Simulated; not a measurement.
A series of calculations on AlGaN2

**1. Relaxation**

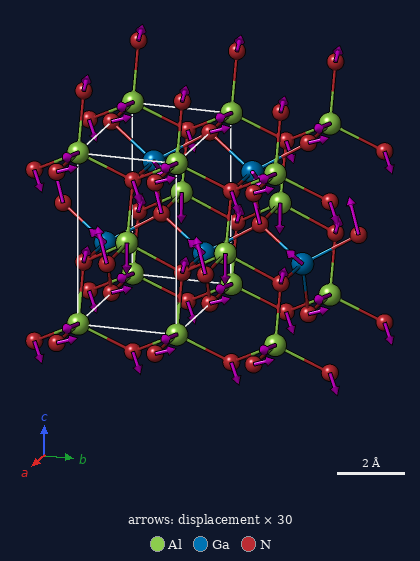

This is a relaxation of a crystal of AlGaN$_{2}$ (set up in P1). The starting structure is drawn; purple arrows show the displacements, magnified 30 times.

A ball-and-stick model of the cell of the calculation, reduced to other axes, repeated 1 × 2 × 1 with one cell outlined, seen from a free direction. Lengths and directions refer to the drawn axes.

Case: all atoms moved at random, sigma 0.02 Å for each component; relaxed back.

Level of theory: DFT LDA, scalar-relativistic, plane waves, PAW.

Input
```yaml
crystal:
  lattice:
    - [-3.1194020531, 0.0, 0.0]
    - [0.0, 0.0, -5.0520926778]
    - [0.0, -5.4029628452, 0.0]
  atoms:
    - { symbol: Al, position: [-0.0019252193, -0.0058491359, -0.0004443238] }
    - { symbol: Al, position: [0.5001936052, -0.0001330767, 0.5060910653] }
    - { symbol: Ga, position: [0.9956966073, 0.5000257173, 0.3299510852] }
    - { symbol: Ga, position: [0.5010818331, 0.5065623326, 0.8369386826] }
    - { symbol: "N", position: [0.999491676, 0.8907581774, 0.3311367067] }
    - { symbol: "N", position: [0.5034977666, 0.8856497859, 0.8373162228] }
    - { symbol: "N", position: [0.0068597093, 0.3742035348, -0.001152076] }
    - { symbol: "N", position: [0.4951040219, 0.3759826445, 0.4934959704] }
basis:
  ecutwfc: 420
kpoints:
  mp_grid: { grid: [8, 4, 4] }
hamiltonian:
  xc: lda
scf:
  occupations: { method: gaussian, width: 0.05 }
output:
  forces: true
  stress: true
  eigenvalues: true
  write_density: true
  write_potential: true
  elf: true
  volumetric_format: npy
relax:
  adjacent_minimum: "off"
  f_tol: 0.01
  max_steps: 80
  cell: { stress_tol: 0.1 }
```

Run as
```bash
dft run input.yaml --threads 1 --pin off --max-ram 2560MiB --backend cpu --events-out ev --progress --plain --runs-dir out
```

What did the optimiser do to the structure, and how much energy did it gain?

Answer. The atom that moves furthest is N8 (0.041 Å along [−1 −2 3]). By element the largest moves are N 0.041 Å, Al 0.033 Å, Ga 0.027 Å. The lattice vectors keep their values. Some distances before and after: Ga4–N8 1.969 → 1.916 Å, Al1–N7 1.920 → 1.883 Å, Al1–N6 1.857 → 1.890 Å, Ga3–N5 1.974 → 1.942 Å. Bond angles that change, for instance: Al2–N8–Ga4 107.5° → 110.0°, N5–Al2–N8 105.3° → 107.6°, N6–Al2–N8 109.9° → 107.6°. Within 0.06 Å the space group is Pm at the start and P3m1 at the end; at a tighter tolerance it can be lower. The energy falls by 9.6 meV per atom in 4 accepted moves (5 points after the start). The largest force component goes from 0.89 to 0.00029 eV/Å. Pressure: 0.22 GPa at the start and 0.00 GPa at the end. The SCF was repeated once at an unchanged geometry on a basis and grid sized afresh for the cell, which shifted the energy by less than 0.05 meV per atom at most. The run took 3.8 min on 1 thread of Intel(R) Xeon(R) Processor @ 2.50GHz (Skylake/Cascade Lake), on a shared host, peak memory 0.45 GiB.

**2. Relaxation**

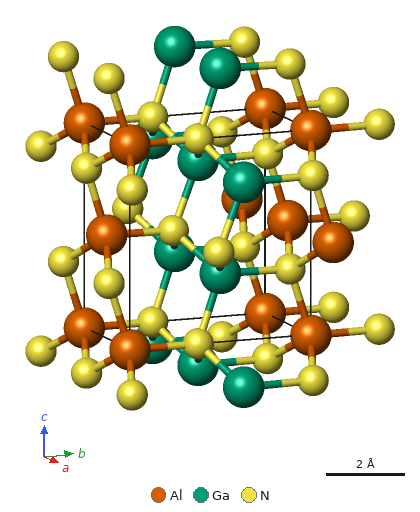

A crystal of AlGaN2 (set up in P1), before the relaxation. Style: ball-and-stick. Shown: the cell of the calculation, slightly off an axis.

Case: a zone-boundary wave of random shape, sigma 0.02 Å; relaxed back.

Theory: DFT LDA, scalar-relativistic, plane waves, PAW.

Input
```yaml
crystal:
  lattice:
    - [-3.1194020531, 0.0, 0.0]
    - [0.0, 0.0, -5.0520926778]
    - [0.0, -5.4029628452, 0.0]
  atoms:
    - { symbol: Al, position: [-0.0041289772, 0.0027164563, -0.0039554329] }
    - { symbol: Al, position: [0.5041289772, -0.0017468191, 0.5039554329] }
    - { symbol: Ga, position: [0.9977276304, 0.5016977443, 0.3342979407] }
    - { symbol: Ga, position: [0.5022723696, 0.5038948675, 0.8323687259] }
    - { symbol: "N", position: [1.0019564578, 0.8857682434, 0.3290641595] }
    - { symbol: "N", position: [0.4980435422, 0.8885457604, 0.8376025071] }
    - { symbol: "N", position: [-0.0008610336, 0.3793301221, -0.0002218408] }
    - { symbol: "N", position: [0.5008610336, 0.3669936051, 0.5002218408] }
basis:
  ecutwfc: 420
kpoints:
  mp_grid: { grid: [8, 4, 4] }
hamiltonian:
  xc: lda
scf:
  occupations: { method: gaussian, width: 0.05 }
output:
  forces: true
  stress: true
  eigenvalues: true
relax:
  adjacent_minimum: "off"
  f_tol: 0.01
  max_steps: 80
  cell: { stress_tol: 0.1 }
```

Launched with:
```bash
dft run input.yaml --threads 1 --pin off --max-ram 2560MiB --backend cpu --events-out ev --progress --plain --runs-dir out
```

### Where does the relaxation end?

After 2 accepted moves (3 points after the start) the energy has fallen by 5.2 meV per atom. Largest force component: 0.58 eV/Å at the start, 0.0055 eV/Å at the end. Pressure: 0.06 GPa at the start and 0.02 GPa at the end. At 1 point the geometry stayed and the basis and grid were re-selected for the new cell (energy shift of less than 0.05 meV per atom at most each time). The largest moves, 0.031 Å, are those of N7 and N8. N8 goes along +b. By element the largest moves are N 0.031 Å, Al 0.027 Å, Ga 0.010 Å. The cell doesn't change. Near-neighbour distances that change, for instance: Al2–N5 1.916 → 1.890 Å, Al1–N6 1.865 → 1.890 Å, Al2–N8 1.863 → 1.883 Å, Al1–N7 1.903 → 1.883 Å. Bond angles that change, for instance: N5–Al1–N6 109.2° → 111.2°. Within 0.06 Å the space group is Pm at the start and P3m1 at the end; at a tighter tolerance it can be lower. The run took 2.3 min on 1 thread of Intel(R) Xeon(R) Processor @ 2.50GHz (Skylake/Cascade Lake), with other jobs on the host, peak memory 0.45 GiB.

Step by step:

```json
{"step": "0", "E − E(0), meV/atom": "0.00", "largest force component, eV/Å": "0.5765", "pressure, GPa": "0.06", "volume, Å³/atom": "10.644", "note": ""}
{"step": "1", "E − E(0), meV/atom": "-4.32", "largest force component, eV/Å": "0.2406", "pressure, GPa": "-0.06", "volume, Å³/atom": "10.647", "note": ""}
{"step": "2", "E − E(0), meV/atom": "-5.25", "largest force component, eV/Å": "0.0055", "pressure, GPa": "0.02", "volume, Å³/atom": "10.642", "note": ""}
{"step": "3", "E − E(0), meV/atom": "-5.23", "largest force component, eV/Å": "0.0055", "pressure, GPa": "0.02", "volume, Å³/atom": "10.642", "note": "same geometry, new basis"}
```

**3. A change**

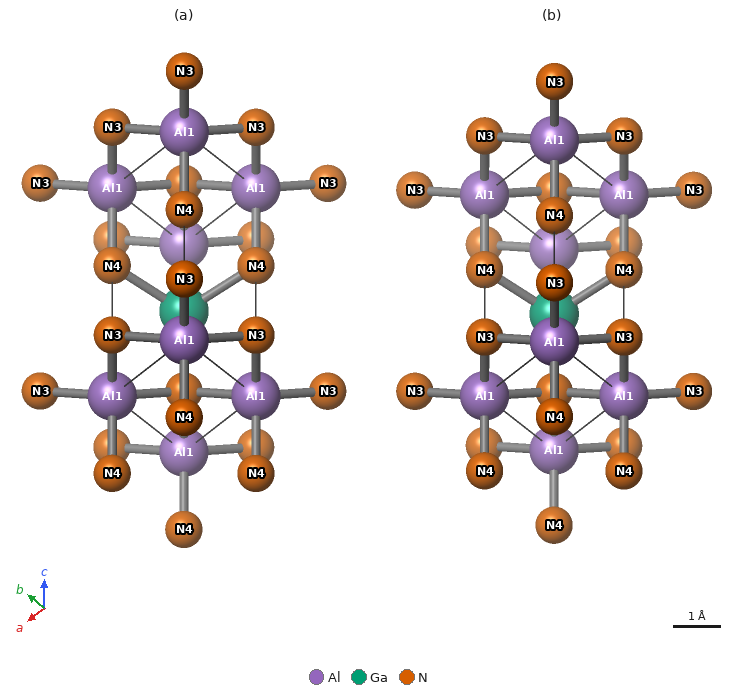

Left: solid AlGaN2 (set up in P3m1). Right: the same structure after one change, at the same scale. The picture is a ball-and-stick view of the cell of the calculation, seen from a free direction.

Theory: DFT LDA, scalar-relativistic, plane waves, PAW. (plane-wave cutoff 420 eV; k-point mesh 12 × 12 × 6; occupations gaussian; smearing width 0.02 eV; no spin polarisation)

> What distinguishes the right structure from the left one?

The volume is changed by −9.0 %. The cell's shape and the atoms are relaxed at that volume.

> How do the computed properties respond?

It costs 65.4 meV per atom. The pressure goes from 0.0 to 23.7 GPa. The volume changes by −9.0 %, with a = b 3.119 → 3.024 Å (−3.0 %), c 5.052 → 4.890 Å (−3.2 %). The atoms keep their places relative to the cell (all moves are under 0.005 Å). Near-neighbour distances before and after: Al–N 1.888 → 1.824 to 1.830 Å, Ga–N 1.942 → 1.881 Å, Ga–N 1.916 → 1.859 Å. The space group stays P3m1 (No. 156).

**4. Scan**

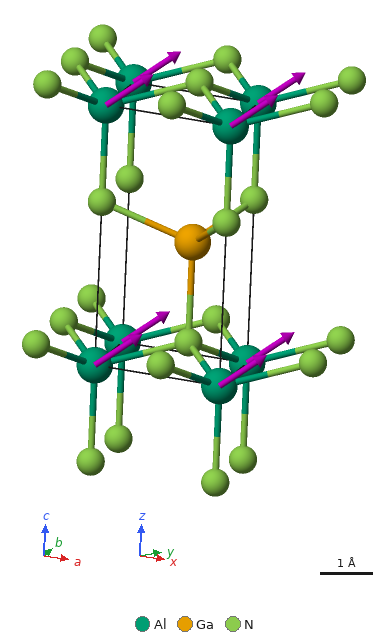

A scan of solid AlGaN2 (P3m1): the whole Al sublattice is shifted rigidly, along Cartesian [1 1 1], all else fixed. The picture shows the reference cell. The purple arrows give the direction of positive displacement. A ball-and-stick model of the cell of the calculation, seen slightly off an axis, with a slight tilt.

All numbers below come from DFT LDA, scalar-relativistic, plane waves, PAW. Set-up: plane-wave cutoff 420 eV; k-point mesh 12 × 12 × 6; occupations gaussian; smearing width 0.05 eV; no spin polarisation. Energies (free energies at the smearing named) are counted from the cell as listed in its source, which wasn't relaxed.

```
CELL_PARAMETERS angstrom
3.14528 0.00000 0.00000
-1.57264 2.72389 0.00000
0.00000 0.00000 5.09689
ATOMIC_POSITIONS crystal
Al 0.00000 0.00000 0.99926
Ga 0.66667 0.33333 0.49717
N 0.66667 0.33333 0.11180
N 0.00000 0.00000 0.62816
```

**Give the energy at each point (the displacement: −0.5000, −0.3750, −0.2500, −0.1250, 0.0000, 0.1250, 0.2500, 0.3750, 0.4375, 0.5000 Å).**

```csv
displacement (Å),ΔE (eV/cell)
−0.5000,1.55
−0.3750,0.94
−0.2500,0.45
−0.1250,0.12
0.0000,0.00
0.1250,0.14
0.2500,0.64
0.3750,1.63
0.4375,2.39
0.5000,3.38
```

The lowest computed point lies at the displacement 0.00 Å (0.00 eV/cell). At the ends of the scan the energy is 1.55 eV/cell (−0.50 Å) and 3.38 eV/cell (0.50 Å). A fit over the points gives a curvature at zero of about 17 eV/Å² per cell. The well is lopsided: at ±0.5000 Å the energy is 2.2 times higher on the positive side. At the highest point the shortest interatomic distance is 1.45 Å, against 1.89 Å in the reference. The distortion takes the space group from P3m1 to P1.

As a plot:

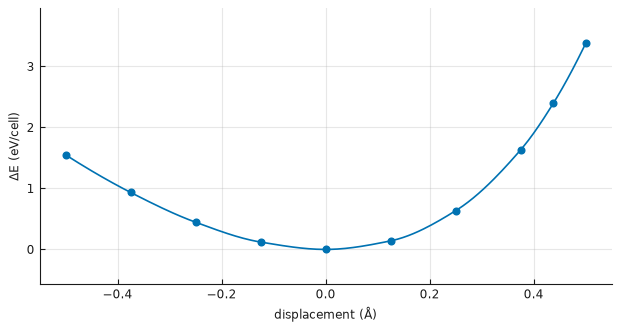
